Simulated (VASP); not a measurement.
**YS: 7 runs along one coordinate**

System: YS (2 atoms in the cell).
Method: Kohn-Sham DFT of a periodic cell, PBE, VASP PAW PBE potentials, recommended, no spin polarisation (VASP 6.6.1).

The 7 runs differ only in the geometry, by an even scaling of the cell at fixed fractional positions. The structure derives from an entry of the Crystallography Open Database.

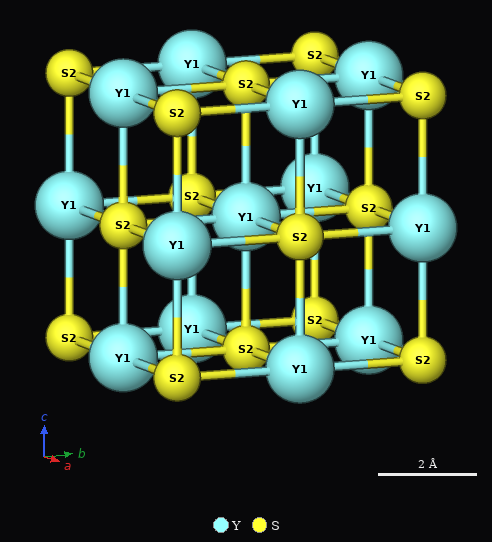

Figure 1. The structure of run 4 (ball-and-stick view of the cell 4 times as large as that of the calculation, set on its symmetry axes, seen slightly off an axis; atoms are numbered from 1 in the order of the input).

### INCAR of run 4
```
SYSTEM = YS
PREC = Accurate
ENCUT = 520
EDIFF = 1E-7
ISMEAR = -1
SIGMA = 0.05
LREAL = .False.
LASPH = .True.
NELM = 100
ALGO = Normal
ISIF = 2
LWAVE = .False.
LCHARG = .False.
GGA = PE
NBANDS = 16
```

### KPOINTS of run 4
```
regular mesh
0
Gamma
  8 8 8
  0 0 0
```

### POSCAR of run 4
```
YS
1.0
    0.0000000000      2.7436500000      2.7436500000
    2.7436500000      0.0000000000      2.7436500000
    2.7436500000      2.7436500000      0.0000000000
Y S
1 1
Direct
    0.5000000000      0.5000000000      0.5000000000
    0.0000000000      0.0000000000      0.0000000000
```

Command:
```bash
cat potpaw_PBE.64/Y_sv/POTCAR potpaw_PBE.64/S/POTCAR > POTCAR
mpirun -np 1 vasp_std > vasp.out
```

Lattice vectors (Å) and fractional positions of run 4:
```
   0.000000    2.743650    2.743650
   2.743650    0.000000    2.743650
   2.743650    2.743650    0.000000
Y   0.500000  0.500000  0.500000
S   0.000000  0.000000  0.000000
```

Run 6 has the same physical settings and fractional positions; its lattice vectors (Å) are:
```
   0.000000    2.779755    2.779755
   2.779755    0.000000    2.779755
   2.779755    2.779755    0.000000
```

### Results, with one run withheld

| run | volume per atom (Å³) | free energy per atom, from the lowest run given (meV) | pressure (GPa) |
| --- | --- | --- | --- |
| 1 | 19.414 | 47.87 | 9.56 |
| 2 | 19.827 | 26.66 | 6.87 |
| 3 | 20.240 | 12.04 | 4.45 |
| 4 | 20.653 | 3.35 | 2.27 |
| 5 | 21.066 | 0.00 | 0.30 |
| 6 | 21.479 | ? | ? |
| 7 | 21.892 | 7.24 | −3.06 |

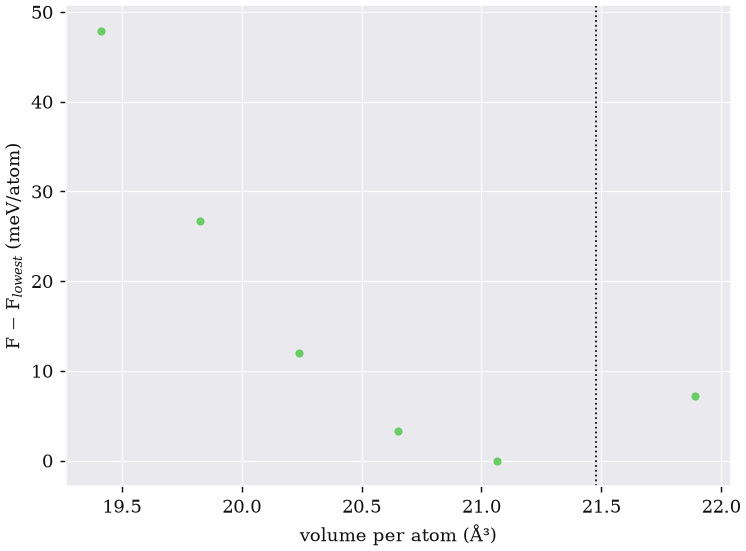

Figure 2. Free energy per atom of the runs given; the dotted line marks run 6.

Fit the runs given and predict run 6.

A cubic polynomial in V^(−2/3) (the Birch–Murnaghan form), fitted to the 6 runs given, misses them by under 0.01 meV per atom. With x = V^(−2/3) − 0.13355 Å⁻², it reads F = 6.1186 + 4502.9 x + 8.2082e+05 x² + 1.0672e+06 x³ (meV per atom). At run 6 it gives 1.45 meV per atom, and the run itself gives 1.45. The slope of the fit gives a pressure −dF/dV of −1.43 GPa there, and the run prints −1.46 GPa. The fit has its minimum at 21.141 Å³ per atom, where V d²F/dV² gives 93.6 GPa: the bulk modulus at this level, since symmetry fixes the shape and the positions.

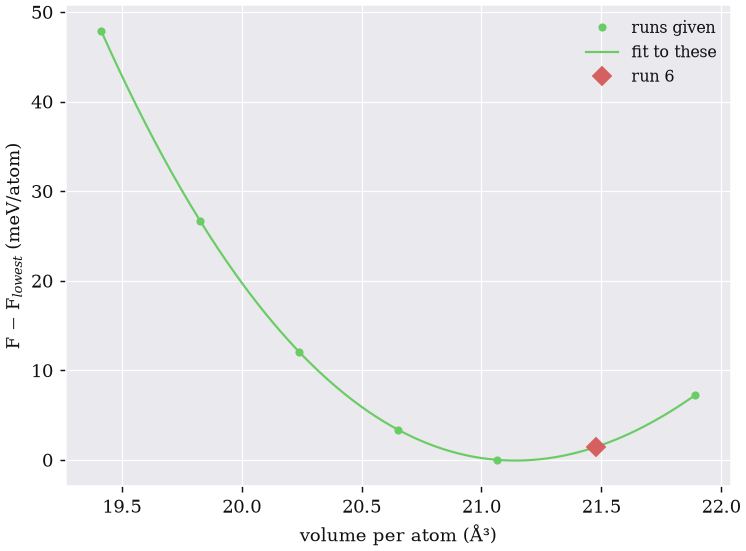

Figure 3. The fit and the withheld run.

### OSZICAR and lines of OUTCAR (run 6)
```
N       E                     dE             d eps       ncg     rms          rms(c)
DAV:   1     0.611179226191E+02    0.61118E+02   -0.78081E+03   928   0.953E+02
DAV:   2    -0.112298639779E+02   -0.72348E+02   -0.68587E+02  1256   0.215E+02
DAV:   3    -0.153275438471E+02   -0.40977E+01   -0.40762E+01  1464   0.382E+01
DAV:   4    -0.154267189913E+02   -0.99175E-01   -0.99103E-01  1168   0.560E+00
DAV:   5    -0.154294527820E+02   -0.27338E-02   -0.27338E-02  1296   0.693E-01    0.241E+01
DAV:   6    -0.146520938265E+02    0.77736E+00   -0.10713E+00  1072   0.636E+00    0.181E+01
DAV:   7    -0.145988311570E+02    0.53263E-01   -0.40299E-01  1320   0.390E+00    0.688E+00
DAV:   8    -0.145910633702E+02    0.77678E-02   -0.82601E-02  1104   0.168E+00    0.606E-01
DAV:   9    -0.145900104547E+02    0.10529E-02   -0.76442E-03  1056   0.529E-01    0.209E-01
DAV:  10    -0.145897810662E+02    0.22939E-03   -0.10679E-03  1048   0.259E-01    0.133E-01
DAV:  11    -0.145897715382E+02    0.95281E-05   -0.10759E-04  1128   0.833E-02    0.704E-02
DAV:  12    -0.145897685780E+02    0.29601E-05   -0.70467E-06  1200   0.174E-02    0.512E-02
DAV:  13    -0.145897677973E+02    0.78070E-06   -0.17032E-06  1224   0.775E-03    0.366E-02
DAV:  14    -0.145897667985E+02    0.99887E-06   -0.91681E-07  1080   0.798E-03    0.108E-02
DAV:  15    -0.145897666188E+02    0.17962E-06   -0.89067E-08   752   0.225E-03    0.337E-03
DAV:  16    -0.145897665681E+02    0.50755E-07   -0.33912E-08   592   0.132E-03
   1 F= -.14589767E+02 E0= -.14584941E+02  d E =-.965066E-02
[... from OUTCAR:]
  free energy    TOTEN  =       -14.58976657 eV
  energy without entropy =      -14.58011591  energy(sigma->0) =      -14.58494124
 E-fermi :   6.6042     XC(G=0): -10.3511     alpha+bet :-11.8706
  free  energy   TOTEN  =       -14.5897665681 eV
  energy  without entropy=      -14.5801159129  energy(sigma->0) =      -14.58494124
```

Notes: The cell holds an odd number of electrons but the run has no spin polarisation.

Wall time of the runs with 2 atoms in the input: PBE single point, 25 s; PBE equation of state (6 runs), 30 to 56 s each. They ran on one MPI rank of Intel Xeon Platinum 8375C (Ice Lake). The times give a sense of scale, and aren't a controlled comparison. The hosts were shared, so the times are rough.
